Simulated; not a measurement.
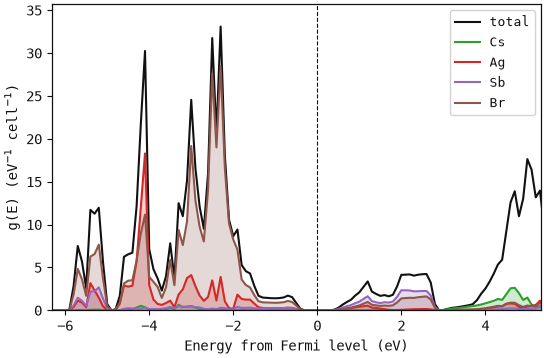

Density of states of Cs$_{2}$AgSbBr$_{6}$, space group Fm-3m, 10 atoms in the cell. Computed with an electronic-structure code: DFT PBEsol, scalar-relativistic, plane waves, PAW, no spin polarisation, 4×4×4 k mesh, 420 eV cutoff. Energies are counted from the Fermi level. The partial curves are projected on Löwdin-orthogonalised atomic shells; they sum to less than the total at higher energies, where shells without a projector contribute.

There is a gap; over the k points computed it is 0.64 eV. By projected weight, the top eV of the valence band is Br (65 %), Ag (20 %) and Sb (15 %); the bottom eV of the conduction band is Sb (50 %), Br (30 %) and Ag (20 %). The upper group of valence states starts about 5.5 eV under the valence-band top (which lies at −0.3 eV on this axis), with a gap beneath it; it holds about 46 electrons a cell.

Spin-orbit coupling is left out, which matters for Sb.

A run of the PBEsol single point behind this (10 atoms in its input) needed 61 s (wall time) on 2 threads of Intel Xeon Platinum 8375C (Ice Lake), with a peak memory of 1.4 GiB. The host was shared, and the program was a development build.
